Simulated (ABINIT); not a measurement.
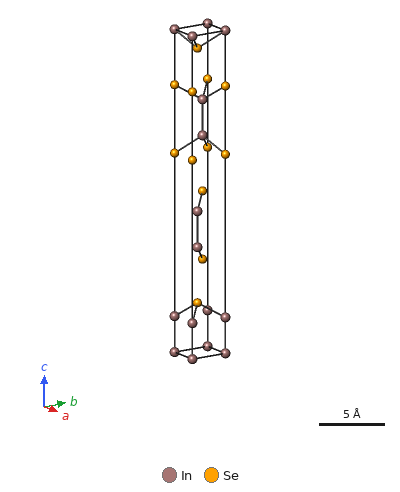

Figure 1. The input geometry (ball-and-stick view of the cell 3 times as large as that of the calculation, set on its symmetry axes, seen slightly off an axis). An atom can appear more than once, as a periodic image.

G0W0 calculation of InSe (part 1 of 4)

System: InSe (4 atoms in the cell).
Method: Kohn-Sham DFT of a periodic cell, PBEsol, PseudoDojo NC SR PBEsol v0.4.1 standard, G0W0, no spin polarisation (ABINIT 10.8.3).

The structure derives from an entry of the Crystallography Open Database.

**Output**
```
.Version 10.8.3 of ABINIT
 DATASET    1 : space group R3 m (#160); Bravais hR (rhombohedral)
================================================================================
 Values of the parameters that define the memory need for DATASET  1.
     intxc =       0    ionmov =       0      iscf =       7    lmnmax =       6
     lnmax =       6     mgfft =     100  mpssoang =       3    mqgrid =    3001
     natom =       4  nloc_mem =       1    nspden =       1   nspinor =       1
    nsppol =       1      nsym =       6    n1xccc =    2501    ntypat =       2
    occopt =       1   xclevel =       2
       mpw =       10661          nfft =     1000000          nkpt =           6
================================================================================
================================================================================

 DATASET    2 : space group R3 m (#160); Bravais hR (rhombohedral)
================================================================================
 Values of the parameters that define the memory need for DATASET  2.
     intxc =       0    ionmov =       0      iscf =      -2    lmnmax =       6
     lnmax =       6     mgfft =     100  mpssoang =       3    mqgrid =    3001
     natom =       4  nloc_mem =       1    nspden =       1   nspinor =       1
    nsppol =       1      nsym =       6    n1xccc =    2501    ntypat =       2
    occopt =       1   xclevel =       2
       mpw =       10661          nfft =     1000000          nkpt =           6
================================================================================
================================================================================

 DATASET    3 : space group R3 m (#160); Bravais hR (rhombohedral)
================================================================================
 Values of the parameters that define the memory need for DATASET  3.
     intxc =       0    ionmov =       0      iscf =       7    lmnmax =       6
     lnmax =       6     mgfft =      80  mpssoang =       3    mqgrid =    3001
     natom =       4  nloc_mem =       1    nspden =       1   nspinor =       1
    nsppol =       1      nsym =       6    n1xccc =    2501    ntypat =       2
    occopt =       1   xclevel =       2
       mpw =        5010          nfft =      512000          nkpt =           6
================================================================================
================================================================================

 DATASET    4 : space group R3 m (#160); Bravais hR (rhombohedral)
================================================================================
 Values of the parameters that define the memory need for DATASET  4.
     intxc =       0    ionmov =       0      iscf =       7    lmnmax =       6
     lnmax =       6     mgfft =     100  mpssoang =       3    mqgrid =    3001
     natom =       4  nloc_mem =       1    nspden =       1   nspinor =       1
    nsppol =       1      nsym =       6    n1xccc =    2501    ntypat =       2
    occopt =       1   xclevel =       2
       mpw =       10661          nfft =     1000000          nkpt =           6
================================================================================
================================================================================

--------------------------------------------------------------------------------
------------- Echo of variables that govern the present computation ------------
--------------------------------------------------------------------------------
 -outvars: echo values of preprocessed input variables --------
            acell      1.6535582325E+01  1.6535582325E+01  1.6535582325E+01 Bohr
              amu      1.14820000E+02  7.89600000E+01
           diemac      6.00000000E+00
             ecut1     4.30000000E+01 Hartree
             ecut2     4.30000000E+01 Hartree
             ecut3     2.60000000E+01 Hartree
             ecut4     4.30000000E+01 Hartree
          ecuteps1     0.00000000E+00 Hartree
          ecuteps2     0.00000000E+00 Hartree
          ecuteps3     4.50000000E+00 Hartree
          ecuteps4     4.50000000E+00 Hartree
         ecutsigx1     0.00000000E+00 Hartree
         ecutsigx2     0.00000000E+00 Hartree
         ecutsigx3     0.00000000E+00 Hartree
         ecutsigx4     4.30000000E+01 Hartree
          ecutwfn1     0.00000000E+00 Hartree
          ecutwfn2     0.00000000E+00 Hartree
          ecutwfn3     2.60000000E+01 Hartree
          ecutwfn4     4.30000000E+01 Hartree
           getden1          0
           getden2          1
           getden3          0
           getden4          0
           getscr1          0
           getscr2          0
           getscr3          0
           getscr4          3
           getwfk1          0
           getwfk2          0
           getwfk3          2
           getwfk4          2
        gwcalctyp1          0
        gwcalctyp2          0
        gwcalctyp3          1
        gwcalctyp4          1
             iscf1          7
             iscf2         -2
             iscf3          7
             iscf4          7
              ixc     -116133
           jdtset        1    2    3    4
         kptrlatt        3    0    0      0    3    0      0    0    3
          kptrlen      2.26767135E+01
            natom           4
            nband1         29
            nband2        337
            nband3        307
            nband4        307
           nbdbuf1          0
           nbdbuf2         30
           nbdbuf3          0
           nbdbuf4          0
           ndtset           4
          nfreqim1         -1
          nfreqim2         -1
          nfreqim3         12
          nfreqim4         -1
            ngfft1        100     100     100
            ngfft2        100     100     100
            ngfft3         80      80      80
            ngfft4        100     100     100
             nkpt           6
         nomegasi1         12
         nomegasi2         12
         nomegasi3         12
         nomegasi4         10
           npweps1          0
           npweps2          0
           npweps3        375
           npweps4        375
          npwsigx1          0
          npwsigx2          0
          npwsigx3          0
          npwsigx4      10607
            nstep1         80
            nstep2        120
            nstep3         80
            nstep4         80
             nsym           6
           ntypat           2
       omegasimax1     1.83746611E+00 Hartree
       omegasimax2     1.83746611E+00 Hartree
       omegasimax3     1.83746611E+00 Hartree
       omegasimax4     7.34986444E-01 Hartree
        optdriver1          0
        optdriver2          0
        optdriver3          3
        optdriver4          4
           prtden1          1
           prtden2          0
           prtden3          1
           prtden4          1
        prtebands           0
           prteig           0
            prtwf1          0
            prtwf2          1
            prtwf3          1
            prtwf4          1
            rprim      2.2856481120E-01  1.3196195530E-01  9.6454350310E-01
                      -2.2856481120E-01  1.3196195530E-01  9.6454350310E-01
                       0.0000000000E+00 -2.6392391050E-01  9.6454350310E-01
          spgroup         160
           tolvrs1     1.00000000E-12
           tolvrs2     0.00000000E+00
           tolvrs3     0.00000000E+00
           tolvrs4     0.00000000E+00
           tolwfr1     0.00000000E+00
           tolwfr2     1.00000000E-12
           tolwfr3     0.00000000E+00
           tolwfr4     0.00000000E+00
            typat      1  1  2  2
           xangst     -3.2663305907E-16  7.7754735294E-10  2.2499351999E+01
                       0.0000000000E+00  0.0000000000E+00  0.0000000000E+00
                      -2.1835632524E-17  1.5041685282E-10  4.3525079998E+00
                       8.5028900183E-18  3.3557216603E-10  9.7102199996E+00
            xcart     -6.1724702531E-16  1.4693515470E-09  4.2517613289E+01
                       0.0000000000E+00  0.0000000000E+00  0.0000000000E+00
                      -4.1263365256E-17  2.8424665655E-10  8.2250480805E+00
                       1.6068133413E-17  6.3413948928E-10  1.8349656422E+01
             xred      8.8860000000E-01  8.8860000000E-01  8.8860000000E-01
                       0.0000000000E+00  0.0000000000E+00  0.0000000000E+00
                       1.7190000000E-01  1.7190000000E-01  1.7190000000E-01
                       3.8350000000E-01  3.8350000000E-01  3.8350000000E-01
            znucl       49.00000   34.00000

================================================================================

 chkinp: Checking input parameters for consistency, jdtset=   1.

 chkinp: Checking input parameters for consistency, jdtset=   2.

 chkinp: Checking input parameters for consistency, jdtset=   3.

 chkinp: Checking input parameters for consistency, jdtset=   4.

================================================================================
== DATASET  1 ==================================================================

--- !DatasetInfo
iteration_state: {dtset: 1, }
dimensions: {natom: 4, nkpt: 6, mband: 29, nsppol: 1, nspinor: 1, nspden: 1, mpw: 10661, }
cutoff_energies: {ecut:  43.0, pawecutdg:  -1.0, }
electrons: {nelect:   5.80000000E+01, charge:   0.00000000E+00, occopt:   1.00000000E+00, tsmear:   1.00000000E-02, }
meta: {optdriver: 0, ionmov: 0, optcell: 0, iscf: 7, paral_kgb: 0, }
...

 Real(R)+Recip(G) space primitive vectors, cartesian coordinates (Bohr,Bohr^-1):
 R(1)=  3.7794523  2.1820678 15.9492885  G(1)=  0.1322943  0.0763802  0.0208996
 R(2)= -3.7794523  2.1820678 15.9492885  G(2)= -0.1322943  0.0763802  0.0208996
 R(3)=  0.0000000 -4.3641355 15.9492885  G(3)=  0.0000000 -0.1527603  0.0208996
 Unit cell volume ucvol=  7.8920470E+02 bohr^3
 Angles (23,13,12)=  2.64251818E+01  2.64251818E+01  2.64251818E+01 degrees

 getcut: wavevector=  0.0000  0.0000  0.0000  ngfft= 100 100 100
         ecut(hartree)=     43.000   => boxcut(ratio)=   2.04885

--- Pseudopotential description ------------------------------------------------
- pspini: atom type   1  psp file is ./In.upf
  49.00000  13.00000  180301                  znucl, zion, pspdat
12 -116133 2 -1 1940                          pspcod,pspxc,lmax,lloc,mmax
     nproj     2     2     2

- pspini: atom type   2  psp file is ./Se.upf
  34.00000  16.00000  180301                  znucl, zion, pspdat
12 -116133 2 -1 1198                          pspcod,pspxc,lmax,lloc,mmax
     nproj     2     2     2

   6.30558179E+03                                ecore*ucvol(ha*bohr**3)
--------------------------------------------------------------------------------

================================================================================

--- !BeginCycle
iteration_state: {dtset: 1, }
solver: {iscf: 7, nstep: 80, nline: 4, wfoptalg: 0, }
tolerances: {tolvrs: 1.00E-12, }
...

     iter   Etot(hartree)      deltaE(h)  residm     vres2
 ETOT  1  -359.76143740296    -3.598E+02 1.856E+00 1.431E+05
 ETOT  2  -370.57352731536    -1.081E+01 1.174E-01 4.023E+05
 ETOT  3  -374.28475022497    -3.711E+00 3.486E-02 2.345E+04
 ETOT  4  -374.56707537964    -2.823E-01 2.248E-02 1.818E+04
 ETOT  5  -374.70410764793    -1.370E-01 1.873E-03 9.676E+03
 ETOT  6  -374.79037063778    -8.626E-02 4.421E-04 5.270E+03
 ETOT  7  -374.83826986504    -4.790E-02 1.202E-04 2.176E+03
 ETOT  8  -374.86628322760    -2.801E-02 1.338E-04 4.202E+02
 ETOT  9  -374.87181063221    -5.527E-03 4.635E-05 5.140E+01
 ETOT 10  -374.87251455507    -7.039E-04 1.997E-05 3.355E-01
 ETOT 11  -374.87251928023    -4.725E-06 4.331E-07 1.768E-02
 ETOT 12  -374.87251948505    -2.048E-07 1.476E-07 1.952E-02
 ETOT 13  -374.87251962287    -1.378E-07 8.860E-09 1.457E-03
 ETOT 14  -374.87251963798    -1.512E-08 8.573E-09 6.577E-05
 ETOT 15  -374.87251963883    -8.482E-10 2.260E-10 2.819E-06
 ETOT 16  -374.87251963893    -1.001E-10 1.715E-10 2.670E-06
 ETOT 17  -374.87251963894    -5.912E-12 5.294E-12 4.903E-08
 ETOT 18  -374.87251963891     2.387E-11 4.630E-12 6.977E-09
 ETOT 19  -374.87251963890     1.012E-11 1.922E-13 1.590E-09
 ETOT 20  -374.87251963889     1.239E-11 1.051E-13 1.720E-10
 ETOT 21  -374.87251963892    -2.689E-11 6.937E-15 2.513E-11
 ETOT 22  -374.87251963892    -6.196E-12 2.549E-15 2.564E-12
 ETOT 23  -374.87251963893    -5.343E-12 2.511E-16 8.547E-13

 At SCF step   23       vres2   =  8.55E-13 < tolvrs=  1.00E-12 =>converged.

 Cartesian components of stress tensor (hartree/bohr^3)
  sigma(1 1)= -7.72023245E-05  sigma(3 2)= -3.47197650E-13
  sigma(2 2)= -7.72023234E-05  sigma(3 1)=  0.00000000E+00
  sigma(3 3)=  3.72787452E-05  sigma(2 1)=  0.00000000E+00

--- !ResultsGS
iteration_state: {dtset: 1, }
comment   : Summary of ground state results
lattice_vectors:
- [  3.7794523,   2.1820678,  15.9492885, ]
- [ -3.7794523,   2.1820678,  15.9492885, ]
- [  0.0000000,  -4.3641355,  15.9492885, ]
lattice_lengths: [  16.53558,   16.53558,   16.53558, ]
lattice_angles: [ 26.425,  26.425,  26.425, ] # degrees, (23, 13, 12)
lattice_volume:   7.8920470E+02
convergence: {deltae: -5.343E-12, res2:  8.547E-13, residm:  2.511E-16, diffor: null, }
etotal    :  -3.74872520E+02
entropy   :   0.00000000E+00
fermie    :   1.17979904E-01
cartesian_stress_tensor: # hartree/bohr^3
- [ -7.72023245E-05,   0.00000000E+00,   0.00000000E+00, ]
- [  0.00000000E+00,  -7.72023234E-05,  -3.47197650E-13, ]
- [  0.00000000E+00,  -3.47197650E-13,   3.72787452E-05, ]
pressure_GPa:   1.1487E+00
xred      :
- [  8.8860E-01,   8.8860E-01,   8.8860E-01, In]
- [  0.0000E+00,   0.0000E+00,   0.0000E+00, In]
- [  1.7190E-01,   1.7190E-01,   1.7190E-01, Se]
- [  3.8350E-01,   3.8350E-01,   3.8350E-01, Se]
cartesian_forces: # hartree/bohr
- [ -3.14357586E-18,  -3.92054306E-19,   5.20933123E-03, ]
- [  4.05865865E-18,   9.13169920E-19,  -4.83111861E-03, ]
- [  1.11608255E-18,   2.79026741E-19,  -2.73632001E-03, ]
- [ -2.03116534E-18,  -8.00142354E-19,   2.35810739E-03, ]
force_length_stats: {min:   2.35810739E-03, max:   5.20933123E-03, mean:   3.78371931E-03, }
...

 Integrated electronic density in atomic spheres:
 ------------------------------------------------
 Atom  Sphere_radius  Integrated_density
    1        2.00000          9.89194327
    2        2.00000          9.89462608
    3        2.00000         13.23283337
    4        2.00000         13.23910214
================================================================================

 ----iterations are completed or convergence reached----
```

The ABINIT run behind this (4 atoms in its input) needed 22 min on 4 MPI ranks of AMD EPYC 9R45 (Zen 5). The command was `mpirun --bind-to none -np 4 abinit run.abi > log 2>&1`. The host was shared with other jobs, which can slow a run.
